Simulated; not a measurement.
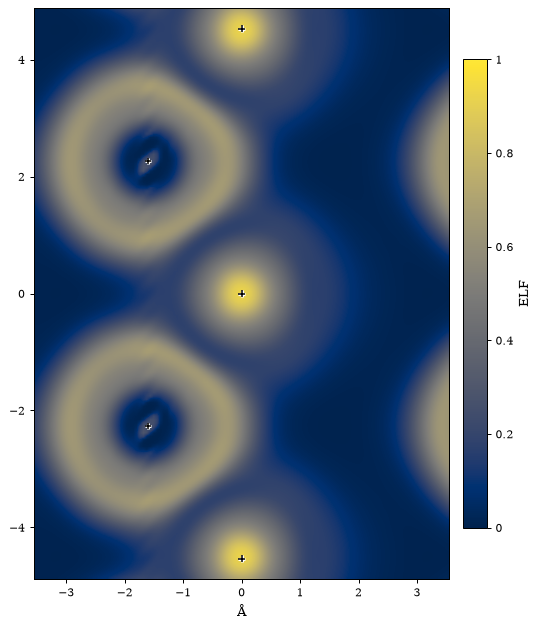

The ELF on a plane through atoms (crosses mark nuclei in the plane).

Method: DFT LDA, scalar-relativistic, plane waves, PAW.

Candidates:
A. BN, a = 4.31 Å, b = 2.49 Å, c = 3.54 Å, α = 90.00°, β = 114.35°, γ = 90.00°. Space group Cm; a cell that goes back to a database of computed crystals (as listed there, or changed since), not necessarily the ambient phase.
B. GaAs, a = 5.60 Å, b = 5.60 Å, c = 5.60 Å, α = 90.00°, β = 90.00°, γ = 90.00°. Space group F-43m.
C. CdTe, a = 6.41 Å, b = 6.41 Å, c = 6.41 Å, α = 90.00°, β = 90.00°, γ = 90.00°. Space group F-43m.

Which system is this?

Candidate C: CdTe on the (110) plane of the conventional cell, which holds Cd and Te. Cd–Te (2.78 Å): the ELF is about 0.50 at the midpoint and 0.20 at its lowest between the atoms.

Cost: of two of the runs behind this (LDA cell relaxation), the shorter needed 19 s of wall time and the longer 36 s, on one thread of AMD EPYC 7571 or Intel Xeon Platinum 8259CL (Skylake/Cascade Lake). Shared hosts; development build.
